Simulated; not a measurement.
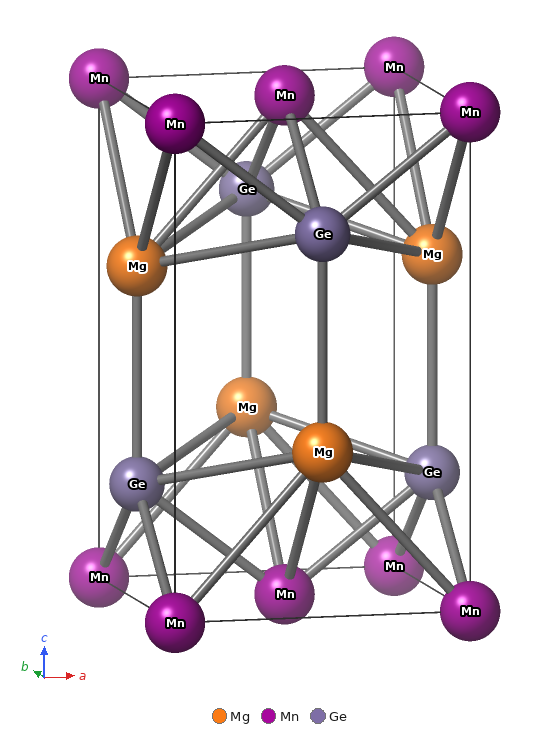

A ball-and-stick picture of a crystal structure, seen slightly off an axis. One conventional unit cell is framed, with atoms on its boundary repeated.

> Count the atoms and give the formula.

MgMnGe. The cell holds 2 Mg, 2 Mn, 2 Ge, counting shared atoms by their share.

> Which Bravais lattice does it have?

Primitive tetragonal.

> Space group?

P4/nmm (No. 129), with Mg on 2c, Mn on 2a and Ge on 2c.

Its origin is a structure as deposited in the Crystallography Open Database. What is shown is the relaxed result from DFT PBE, scalar-relativistic, plane waves, PAW.

Time and hardware: the PBE cell relaxation behind this took 2.4 min of wall time on one thread of Arm Neoverse V2. Shared host; development build.
